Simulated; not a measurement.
## Band-structure calculation, with input and output: C

- system: C (R-3m, 4 atoms in the cell)
- method: DFT, PBE, all-electron LAPW, scalar-relativistic, no spin polarisation

The structure derives from an entry of the Crystallography Open Database.

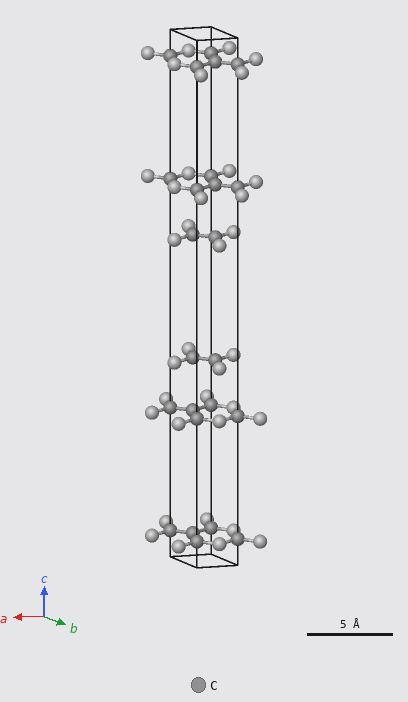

Figure 1. The structure as given in the input (ball-and-stick view of the cell 3 times as large as that of the calculation, set on its symmetry axes, seen at an oblique angle; neighbours outside the cell are drawn fainter). An atom can appear more than once, as a periodic image.

**The input**
```yaml
crystal:
  lattice:
    - [1.2299994602, 0.7101405194, 11.15]
    - [-1.2299994602, 0.7101405194, 11.15]
    - [0.0, -1.4202810389, 11.15]
  atoms:
    - { symbol: C, position: [0.05, 0.05, 0.05] }
    - { symbol: C, position: [0.95, 0.95, 0.95] }
    - { symbol: C, position: [0.283, 0.283, 0.283] }
    - { symbol: C, position: [0.717, 0.717, 0.717] }
kpoints:
  mp_grid: { grid: [15, 15, 15] }
  band_path:
    path:
      - [0.0, 0.0, 0.0]
      - [0.5, 0.5, 0.5]
      - [0.8306290786, 0.1693709214, 0.5]
      - [0.5, -0.1693709214, 0.1693709214]
      - [0.5, 0.0, 0.0]
      - [0.0, 0.0, 0.0]
      - [0.3346854607, -0.3346854607, 0.0]
      - [0.6653145393, 0.0, 0.3346854607]
      - [0.5, 0.0, 0.5]
    npoints: 14
scf:
  occupations: { method: fermi_dirac, width: 0.08 }
hamiltonian:
  xc: pbe
  pseudopotentials: { kind: all_electron, lapw: { basis_error: 0.001 } }
output:
  forces: true
  stress: true
  eigenvalues: true
  fatbands: true
  populations: true
  dos: { projected: true, de: 0.2, e_range: [-14, 8] }
```

Run on 1 thread of AMD EPYC (Zen 5), 32 GiB of memory available, shared host.

Launch command:
```bash
dft run input.yaml --threads 1 --pin off --max-ram 4096MiB --backend cpu --events-out ev --progress --plain --runs-dir out
```

**What the program printed**
```
C: projections on atomic orbitals take those of the free atom 1s2 2s2 2p2, of charge +0.00 (hamiltonian.pseudopotentials.projection_atoms)
LAPW: plane waves up to 11.755 Å⁻¹, error target 1.0e-3 eV per atom; small_component_spin mean_spin; C in spheres of 0.710 Å, 6 of its electrons in bands, Dirac shells [] (how accurate: hamiltonian.pseudopotentials.lapw.basis_error, Limitations)
Engine: dft, x86_64-unknown-linux-gnu
Pseudopotentials: kind: all_electron
Pseudopotential: C, LAPW, valence charge 6, lapw/all_electron/scalar/gaussian/C, Koelling and Harmon's equation, gaussian nucleus
Functional definition: PBE
  parameter kappa = 0.804
  parameter beta = 0.06672455060314922
  exchange = pbe_x(kappa = kappa, mu = beta*pi^2/3)
  correlation = pbe_c(beta = beta)
Crystal: 4 atoms, lattice volume = 58.435 Å³
Basis set: ecut = 526.4814346659539 eV, 1595 PW (Γ), FFT grids on a1−a3, a2−a3, a3, exchange–correlation at level 2
Bands: 16, of which v1, the nominal top of the filled ones, is band 12 counted from 1 (11 counted from 0)
Symmetry: 12 space group operations
Space group: R-3m (ITA 166), of the structure as read, at distance tolerance 3.9e-5 Å
k-points: 344 of 3375
Non-local potential: C, projectors of the file, none
Initial density: superposition of atomic densities (chi_scale 0.1, normalization cell)
Initial wavefunctions: plane waves of lowest kinetic energy (no species holds an atomic orbital)
Functional: x = pbe(κ = 0.804, μ = 0.2195149727645171), c = pbe(β = 0.06672455060314922)
iter 1 solved again at ethr=2.12e-2 eV; its pass at ethr=1.00e-1 eV (dr2=5.10e0 eV) is discarded
SCF iter   1: F=—  HF=-4149.865067 eV  |F-HF|=—  |Δ(HF+E_count)|=         —  Δρ=9.86e-2  dr2=5.13e0  ethr=2.12e-2  ⟨swp⟩=2.4  Hψ=37310  notcnv=0
preconditioner: auto → LDOS  [metal: Δε(μ)=0.270 eV  Ē_g=16.374 eV  σ=0.080 eV  W_gap=0.47  n_scr=8 (ndim 8)  ℏωp=19.4 eV  f_vac=0.392  D(μ)=0.13/eV (n_scr^D=2)  β→1.0]
SCF iter   2: F=—  HF=-4147.777995 eV  |F-HF|=—  |Δ(HF+E_count)|=    2.09e0  Δρ=3.13e-2  dr2=6.75e-1  ethr=2.12e-2  ⟨swp⟩=3.5  Hψ=18144  notcnv=0  defer=18
iter 3 solved again at ethr=1.87e-4 eV; its pass at ethr=2.81e-3 eV (dr2=4.49e-2 eV) is discarded
SCF iter   3: F=—  HF=-4147.456876 eV  |F-HF|=—  |Δ(HF+E_count)|=   3.21e-1  Δρ=8.49e-3  dr2=4.51e-2  ethr=1.87e-4  ⟨swp⟩=2.1  Hψ=29183  notcnv=0  defer=10
SCF iter   4: F=—  HF=-4147.443062 eV  |F-HF|=—  |Δ(HF+E_count)|=         —  Δρ=1.95e-3  dr2=1.17e-3  ethr=1.87e-4  ⟨swp⟩=3.0  Hψ=15231  notcnv=0  defer=1
the basis was enlarged: its passes take 160.8 KiB over the memory plan, 1 of 1 planned eigensolver slots
SCF iter   5: F=—  HF=-4147.442989 eV  |F-HF|=—  |Δ(HF+E_count)|=   7.26e-5  Δρ=3.05e-4  dr2=7.60e-5  ethr=4.89e-6  ⟨swp⟩=3.0  Hψ=13769  notcnv=0
SCF iter   6: F=—  HF=-4147.442983 eV  |F-HF|=—  |Δ(HF+E_count)|=   6.29e-6  Δρ=9.52e-5  dr2=4.48e-6  ethr=3.17e-7  ⟨swp⟩=3.0  Hψ=14625  notcnv=0  defer=1
SCF iter   7: F=-4147.442983 eV  HF=-4147.442983 eV  |F-HF|=1.29e-7  |Δ(HF+E_count)|=   3.46e-7  Δρ=1.87e-5  dr2=7.19e-8  ethr=1.87e-8  ⟨swp⟩=3.0  Hψ=13492  notcnv=0  defer=1
SCF 1 converged in 7 iterations: F = -4147.442983 eV  dr2 = 7.19e-8
NSCF: frozen V_eff on 113 k-points
SCF converged after 7 iterations
Free energy (F): -4147.442983 eV
Harris-Foulkes:  -4147.442983 eV  (|F-HF|=1.29e-7)
Internal energy: -4147.440806 eV  (E = F + TS)
E sigma→0 (E₀):  -4147.441894 eV
Entropy (-TS):   -0.002177 eV (-0.544 meV/atom)
Fermi energy:    2.667235 eV
--- Per-component energies (eV) ---
  E_band       = -2209.801999
  E_kinetic    = 4134.550853
  E_xc         = -588.767206
  E_electrostatic = -7693.224453  (all electrons and nuclei)
  E_smearing   = -0.002177  (= −TS)
  E_closure    = 0.000000  (closes the sum)
  E_atoms      = -4110.531295  (free atoms, spherical and without spin; not in F)
  Σ components = -4147.442983   (vs F -4147.442983, Δ=0.00e0)
  Basis errors (estimates in eV, not in F): energy 6.8e-4 per atom: plane waves 6.3e-4 (4.2e-4 summed), levels above the bands 8.6e-44, relativity 1.3e-8, radial functions 4.1e-5, core shells 0.0e0; eigenvalues (radial functions only) 2.0e-6; not estimated: angular momenta, meshes, grids; target (lapw.basis_error) 1.0e-3; muffin-tin radii C 0.710 Å
--- Forces (eV/Å), atoms counted from 1 ---
  atom   1  C      0.00000000    -0.00000000     0.23126108
  atom   2  C     -0.00000000     0.00000000    -0.23126108
  atom   3  C      0.00000000    -0.00000000     0.12113554
  atom   4  C     -0.00000000     0.00000000    -0.12113554
  max |Σ_I F_I| component: 1.39e-17 eV/Å
--- Stress (GPa, compression-positive) ---
        1.826225      -0.000000      -0.000000
       -0.000000       1.826225       0.000000
       -0.000000       0.000000       1.000413
  P = ⅓ Tr σ = 1.5510 GPa (15.510 kbar)
--- Band table (eV; the first three rows and the last of 344) ---
  k-point 0: bands = ["-263.2548", "-263.2548", "-263.2219", "-263.2219", "-16.9729", "-16.8232", "-5.4606", "-4.4898", "-0.3698", "-0.3698", "-0.3606", "-0.3606", "5.7473", "7.6147", "8.8896", "11.0314"]
  k-point 1: bands = ["-263.2546", "-263.2546", "-263.2221", "-263.2221", "-16.8670", "-16.7183", "-5.3327", "-4.3658", "-0.7975", "-0.7831", "-0.5950", "-0.5823", "5.8910", "7.7470", "9.0239", "11.0782"]
  k-point 2: bands = ["-263.2541", "-263.2540", "-263.2226", "-263.2226", "-16.5500", "-16.4042", "-4.9509", "-3.9964", "-1.9331", "-1.9076", "-1.1638", "-1.1459", "6.3219", "8.1433", "9.4250", "11.0839"]
  k-point 343: bands = ["-263.2546", "-263.2546", "-263.2221", "-263.2221", "-16.8670", "-16.7183", "-5.3322", "-4.3668", "-0.7975", "-0.7831", "-0.5950", "-0.5823", "6.2183", "6.8523", "10.4591", "11.0647"]
--- Löwdin populations: 4 sites ---
  site symbol       q [e]
     0      C      5.9578
     1      C      5.9578
     2      C      5.9607
     3      C      5.9607
  spilling = 0.006791 (of n_electrons = 24.000000)
```

**File populations.tsv**
```
# site	symbol	l	j	q
# orbitals = lowdin
# n_electrons = 24.000000
# spilling = 0.006791
# projection_atom_C: 1s2 2s2 2p2
0	C	0_1S	-	1.988435
0	C	0_2S	-	0.911030
0	C	1_2P	-	3.058382
1	C	0_1S	-	1.988435
1	C	0_2S	-	0.911030
1	C	1_2P	-	3.058382
2	C	0_1S	-	1.988439
2	C	0_2S	-	0.910428
2	C	1_2P	-	3.061799
3	C	0_1S	-	1.988439
3	C	0_2S	-	0.910428
3	C	1_2P	-	3.061799
```

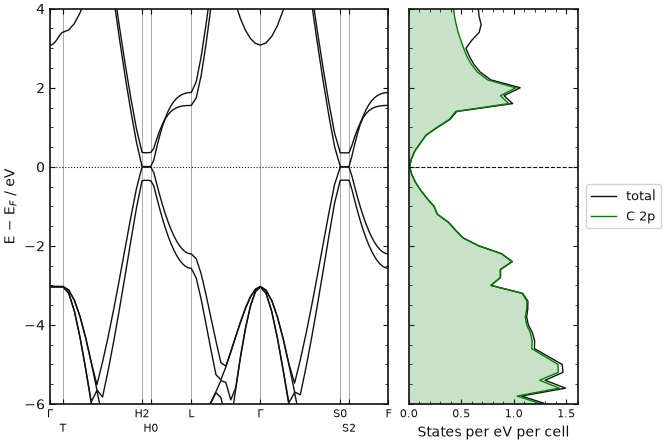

Figure 2. Band structure along Γ–T–H2–H0–L–Γ–S0–S2–F and density of states (projected on atomic shells), with energies from the Fermi level.

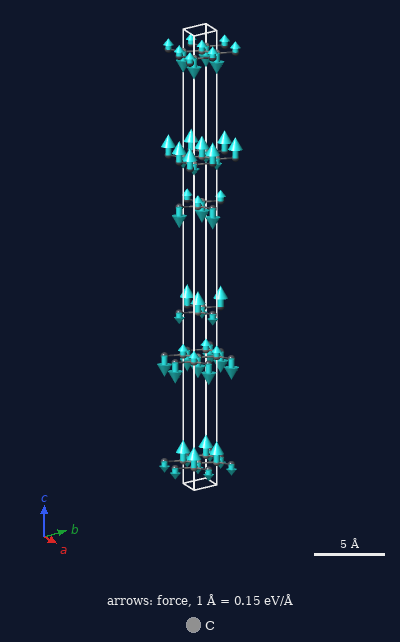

Figure 3. Forces on the atoms as teal arrows (ball-and-stick view of the cell 3 times as large as that of the calculation, set on its symmetry axes, seen slightly off an axis; neighbours outside the cell are drawn fainter). The largest act on C1, C2 (0.23 eV/Å); C3, C4 (0.12 eV/Å). Atoms are counted from 1 in the order of the input and aren't labelled in the picture. The geometry is not a stationary point of this energy.

**Results in brief**

```csv
quantity,value
outcome,converged
space group (tolerance 0.01 Å),R-3m (166)
electrons in bands,24
free energy,−4147.4430 eV
Fermi energy,2.667 eV
pressure,1.55 GPa
largest force (length of the vector),0.231 eV/Å
wall time,66 s
peak memory,1.6 GiB
```
